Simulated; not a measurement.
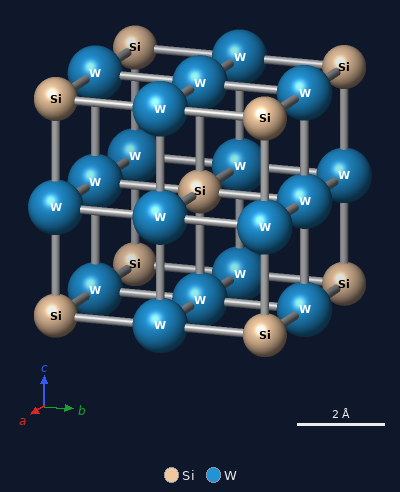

Fig. 1: The structure (ball-and-stick view of the cell 2 times as large as that of the calculation, set on its symmetry axes, seen slightly off an axis). An atom can appear more than once, as a periodic image. Near neighbours in the periodic cell (some may lie outside the picture): Si has 6 W at 2.58 Å; W has 2 Si at 2.58 Å and 4 W at 2.58 Å.

# Single-point calculation, with input and output: W3Si

System: W3Si (4 atoms in the cell).
Method: DFT, PBEsol, plane waves, PAW, no spin polarisation.

The structure derives from a Materials Project entry. Some settings of this run were made unusual or wrong on purpose.

## Input
```yaml
crystal:
  lattice:
    - [-2.5771952866, 2.5771952866, 2.5771952866]
    - [2.5771952866, -2.5771952866, 2.5771952866]
    - [2.5771952866, 2.5771952866, -2.5771952866]
  atoms:
    - { symbol: Si, position: [0.0, 0.0, 0.0] }
    - { symbol: W, position: [0.5, 0.5, 0.0] }
    - { symbol: W, position: [0.5, 0.0, 0.5] }
    - { symbol: W, position: [0.0, 0.5, 0.5] }
basis:
  ecutwfc: 420
  ecutrho_ratio: 2
kpoints:
  mp_grid: { grid: [12, 12, 12] }
hamiltonian:
  xc: pbesol
scf:
  occupations: { method: gaussian, width: 0.1 }
  max_iter: 60
output:
  forces: true
  eigenvalues: true
  stress: true
```

Run on 2 threads of Intel Xeon @ 2.50GHz (Skylake/Cascade Lake), 189 GiB of memory available, shared host.

Command:
```bash
dft run input.yaml --threads 2 --pin off --max-ram 5120MiB --backend cpu --events-out ev --progress --plain --runs-dir out
```

## Output
```
Warning: basis.ecutrho_ratio = 2 (ecutrho = 840 eV) is below the records' recommended 1680 eV
settings of this run that can trade accuracy for cost: basis.ecutrho_ratio < 4. Do not mix this run's numbers with those of runs without the same settings; the input reference describes each key
Engine: dft, x86_64-unknown-linux-gnu
Pseudopotentials: kind: paw
Pseudopotential: Si, paw, valence charge 4, recommended cutoff 420 eV (normal), Si.paw
Pseudopotential: W, paw, valence charge 14, recommended cutoff 420 eV (normal), W.paw
Functional definition: PBEsol
  exchange = pbesol_x
  correlation = pbesol_c
Crystal: 4 atoms, lattice volume = 68.470 Å³
Basis set: ecut = 420 eV, 1409 PW (Γ), exchange–correlation on 60×60×60 points (8 copies of the dense FFT grid, shifted against one another)
Bands: 28, of which v1, the nominal top of the filled ones, is band 23 counted from 1 (22 counted from 0)
Symmetry: 48 space group operations
Space group: Im-3m (ITA 229), of the structure as read, at distance tolerance 4.1e-5 Å
k-points: 72 of 1728
Non-local potential: Si, projectors of the file, l = 0: 2, l = 1: 2, l = 2: 2
Non-local potential: W, projectors of the file, l = 0: 3, l = 1: 2, l = 2: 2, l = 3: 1
PAW form: soft (Blöchl's): semilocal exchange-correlation on the pseudo side does not see the compensation charge
PAW frozen core: Si, regenerated for the run's functional, and the local potential with it (the file was generated under x = pbe(κ = 0.804, μ = 0.2195149727645171), c = pbe(β = 0.06672455060314922))
PAW frozen core: W, regenerated for the run's functional, and the local potential with it (the file was generated under x = pbe(κ = 0.804, μ = 0.2195149727645171), c = pbe(β = 0.06672455060314922))
PAW one-centre angular grid: Si, 110 points (default); XC on 64 Gauss nodes
PAW one-centre angular grid: W, 590 points (default); XC on 64 Gauss nodes
Initial density: superposition of atomic densities (neutral atoms: chi_scale 0, normalization atom), corrected by the library's trained network
Initial wavefunctions: pseudopotential atomic-orbital guess
Functional: x = pbesol(κ = 0.804, μ = 0.12345679012345678), c = pbesol(β = 0.046)
SCF iter   1: F=—  HF=-31385.733282 eV  |F-HF|=—  |Δ(HF+E_count)|=         —  Δρ=5.60e-3  dr2=1.56e-2  ethr=1.77e-3  ⟨swp⟩=5.0  Hψ=8626  notcnv=0
preconditioner: auto → Kerker (q_TF=auto, 2.553 Å⁻¹)  [metal: Δε(μ)=0.003 eV  Ē_g=4.736 eV  σ=0.100 eV  W_gap=0.01  n_scr=18 (ndim 8)  ℏωp=21.0 eV  f_vac=0.000  D(μ)=5.07/eV (n_scr^D=54)]
SCF iter   2: F=—  HF=-31385.730553 eV  |F-HF|=—  |Δ(HF+E_count)|=   2.73e-3  Δρ=2.99e-3  dr2=4.43e-3  ethr=3.39e-5  ⟨swp⟩=1.0  Hψ=2593  notcnv=0
SCF iter   3: F=—  HF=-31385.729734 eV  |F-HF|=—  |Δ(HF+E_count)|=   8.19e-4  Δρ=2.30e-4  dr2=1.71e-5  ethr=9.62e-6  ⟨swp⟩=2.0  Hψ=2726  notcnv=0
SCF iter   4: F=—  HF=-31385.729732 eV  |F-HF|=—  |Δ(HF+E_count)|=   2.33e-6  Δρ=3.71e-5  dr2=5.91e-7  ethr=3.72e-8  ⟨swp⟩=2.1  Hψ=3527  notcnv=0
iter 5 did not close the SCF: its close was put off for the readings that it lacked (scf_convergence_deferred on its scf_iter line)
SCF iter   5: F=-31385.729732 eV  HF=-31385.729732 eV  |F-HF|=4.80e-9  |Δ(HF+E_count)|=   4.13e-8  Δρ=7.36e-6  dr2=2.28e-8  ethr=1.28e-9  ⟨swp⟩=2.0  Hψ=2723  notcnv=0
SCF iter   6: F=-31385.729732 eV  HF=-31385.729732 eV  |F-HF|=2.00e-10  |Δ(HF+E_count)|=  3.64e-12  Δρ=9.97e-7  dr2=5.27e-10  ethr=4.95e-11  ⟨swp⟩=3.7  Hψ=7099  notcnv=0
SCF 1 converged in 6 iterations: F = -31385.729732 eV  dr2 = 5.27e-10
  greatest PAW one-centre occupation: 1.000 electrons in one spin orbital (limit 2), on the W atom at site 3 (counted from 0), in its partial waves of l = 0
```

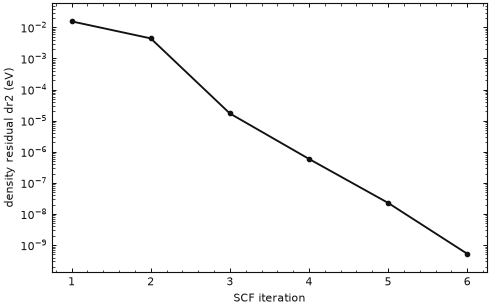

Fig. 2: Convergence of the self-consistent field: density residual dr2 against the SCF iteration. The residual falls at every step.

```
SCF converged after 6 iterations
Free energy (F): -31385.729732 eV
Harris-Foulkes:  -31385.729732 eV  (|F-HF|=2.00e-10)
Internal energy: -31385.704036 eV  (E = F + TS)
E sigma→0 (E₀):  -31385.716884 eV
Entropy (-TS):   -0.025695 eV (-6.424 meV/atom)
Fermi energy:    17.218112 eV
--- Per-component energies (eV) ---
  E_band       = -409.061018
  E_kinetic    = 1390.334571
  E_local      = -2623.089076  (includes V_loc(G=0)·N_el)
  E_nonlocal   = 43.305822
  E_hartree    = 962.398369
  E_xc         = -847.420805
  E_vxc        = -759.125540  (∫ρ·V_xc dr)
  E_paw        = -25808.651019  (= ΣΔE_a)
  E_vpaw       = -385.282069  (= ΣTr[D̂ρ^β])
  E_aug_tail   = -0.002169  (compensation charges beyond the density's cutoff)
  E_ewald      = -4503.276666
  E_core_change = 0.696937  (= ΣΔE_core)
  E_smearing   = -0.025695  (= −TS)
  E_closure    = 0.000000  (closes the sum)
  Σ components = -31385.729732   (vs F -31385.729732, Δ=0.00e0)
--- Forces (eV/Å), atoms counted from 1 ---
  atom   1  Si    -0.00000000    -0.00000000    -0.00000000
  atom   2  W      0.00000000     0.00000000     0.00000000
  atom   3  W      0.00000000     0.00000000     0.00000000
  atom   4  W     -0.00000000     0.00000000    -0.00000000
  max |Σ_I F_I| component: 1.94e-25 eV/Å
--- Stress (GPa, compression-positive) ---
        0.016910       0.000000      -0.000000
        0.000000       0.016910      -0.000000
       -0.000000      -0.000000       0.016910
  P = ⅓ Tr σ = 0.0169 GPa (0.169 kbar)
--- Band table (eV; the first three rows and the last of 72) ---
  k-point 0: bands = ["-56.6433", "-56.4556", "-56.4556", "-21.5205", "-21.5205", "-21.5205", "-20.8955", "-20.8955", "-20.8955", "-20.0333", "-20.0333", "-20.0333", "6.6823", "12.3472", "12.3472", "12.3472", "12.5979", "13.3068", "13.3068", "16.9264", "16.9264", "16.9264", "17.6812", "17.6812", "19.2213", "19.2213", "19.2213", "21.1190"]
  k-point 1: bands = ["-56.6404", "-56.4584", "-56.4557", "-21.5209", "-21.4981", "-21.4967", "-20.8980", "-20.8951", "-20.8940", "-20.0614", "-20.0598", "-20.0339", "6.7762", "12.3622", "12.3836", "12.4313", "12.6384", "13.3457", "13.4012", "16.1630", "16.5770", "16.9139", "18.0254", "18.4404", "19.0808", "19.2400", "19.2851", "20.8115"]
  k-point 2: bands = ["-56.6321", "-56.4667", "-56.4559", "-21.5220", "-21.4321", "-21.4271", "-20.9048", "-20.8938", "-20.8898", "-20.1432", "-20.1372", "-20.0355", "7.0501", "12.3398", "12.4031", "12.6813", "12.8472", "13.4817", "13.6702", "15.2629", "16.1251", "16.8903", "18.4774", "18.6149", "18.6432", "19.4397", "20.0113", "20.0681"]
  k-point 71: bands = ["-56.5788", "-56.5788", "-56.3966", "-21.5645", "-21.5645", "-21.5645", "-20.8545", "-20.8545", "-20.8545", "-20.0396", "-20.0396", "-20.0396", "8.2466", "12.4901", "12.4901", "13.7567", "14.0515", "14.0515", "14.0515", "14.4509", "14.4509", "14.4509", "17.2399", "17.2399", "18.3794", "18.3794", "18.3794", "20.8961"]
settings of this run that can trade accuracy for cost: basis.ecutrho_ratio < 4. Do not mix this run's numbers with those of runs without the same settings; the input reference describes each key
```

## What the run reported

| quantity | value |
| --- | --- |
| outcome | converged |
| space group (tolerance 0.01 Å) | Im-3m (229) |
| electrons treated | 46 |
| free energy | −31385.7297 eV |
| Fermi energy | 17.218 eV |
| gap on the k-point mesh | none (metallic) |
| pressure | 0.02 GPa |
| largest force (length of the vector) | under 0.001 eV/Å |
| wall time | 13 s (CPU time 24 s) |
| peak memory | 0.44 GiB |

## Diagnosis

This input holds a deliberate fault: a density cutoff below the usual four times the waves' (`basis.ecutrho_ratio`). The density grid cannot represent the products of the waves. The run converged all the same; its numbers are those of the faulty input and shouldn't be used. The program warns: the cutoff is below the recommended one.
